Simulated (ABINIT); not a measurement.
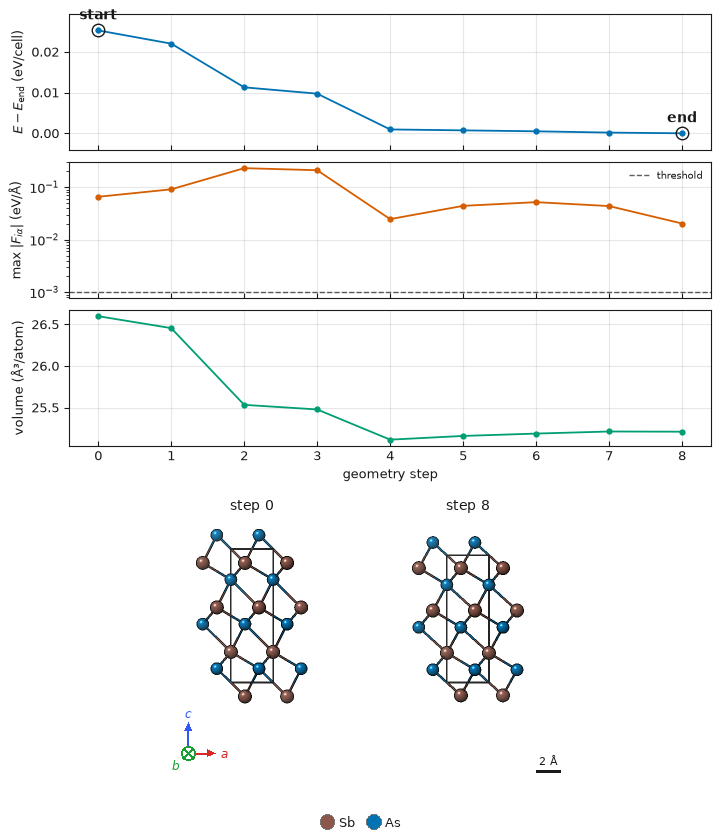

First and last geometry of a relaxation of crystalline SbAs (set up in R3m), with the history of the run. A ball-and-stick model of the conventional cell (3 times the calculation's cell), seen along the b axis. Lengths and directions refer to the drawn axes.

The run lets cell and atoms move.

Method: Kohn-Sham DFT of a periodic cell, PBEsol, PseudoDojo NC SR PBEsol v0.4.1 standard in ABINIT 10.8.3.

Input file:
```
# Pseudopotentials
pp_dirpath "./"
pseudos "Sb.upf, As.upf"

# Structure
acell 3*1.0 Angstrom
rprim
     2.0327141219     1.1735880455     3.7165943000
    -2.0327141219     1.1735880455     3.7165943000
     0.0000000000    -2.3471760909     3.7165943000
ntypat 2
znucl 51 33
natom 2
typat 1 2
chkprim 0
chksymtnons 0
tolsym 1.0e-6
xred
   0.7709015900   0.7709015900   0.7709015900
   0.2291004100   0.2291004100   0.2291004100

# Plane-wave basis
ecut 42.0
ecutsm 0.5

# k points
kptopt 1
ngkpt 6 6 6
nshiftk 1
shiftk 0.0 0.0 0.0

# Exchange and correlation
ixc -116133

# Bands and occupations
nband 19
occopt 3
tsmear 0.05 eV

# SCF cycle
nstep 80
tolvrs 1.0e-12

# Output
iomode 3
prteig 0
prtebands 0
prtwf 0
prtden 0

# Relaxation
ionmov 2
optcell 2
ntime 50
tolmxf 2.0e-5
dilatmx 1.08
```

Launched with:
```bash
abinit run.abi > log 2>&1
```

What do the curves and the structures tell?

The run was cut off at its time limit before it had confirmed the relaxation, so the last structure need not be the relaxed one. Over 8 geometry steps the energy falls by 25.3 meV per cell of the calculation. Largest force component: 0.066 eV/Å at the start, 0.02 eV/Å at the end. Pressure: −1.76 GPa at the start and −0.10 GPa at the end. The largest moves relative to the cell, 0.038 Å, are those of Sb and As atoms. By element the largest moves are As 0.038 Å, Sb 0.038 Å. The drawn cell changes as follows: a = b 4.065 → 4.055 Å (−0.3 %), c 11.150 → 10.623 Å (−4.7 %); the volume changes by −5.2 %. Among the contacts that change: As–Sb 3.303 → 3.171 Å. The space group stays R3m (No. 160). Cost: 23 min on 1 thread of Intel(R) Xeon(R) Platinum 8375C CPU @ 2.90GHz (Ice Lake) (shared host), peak memory 0.16 GiB.

```tsv
step	E − E(0), meV/atom	largest force component, eV/Å	pressure, GPa	volume, Å³/atom
0	0.00	0.0660	-1.76	26.599
1	-1.63	0.0914	-1.48	26.455
2	-6.99	0.2316	0.47	25.533
3	-7.77	0.2114	0.49	25.477
4	-12.16	0.0248	0.23	25.114
5	-12.27	0.0443	0.05	25.159
6	-12.39	0.0521	-0.06	25.187
7	-12.55	0.0439	-0.14	25.212
8	-12.63	0.0204	-0.10	25.210
```
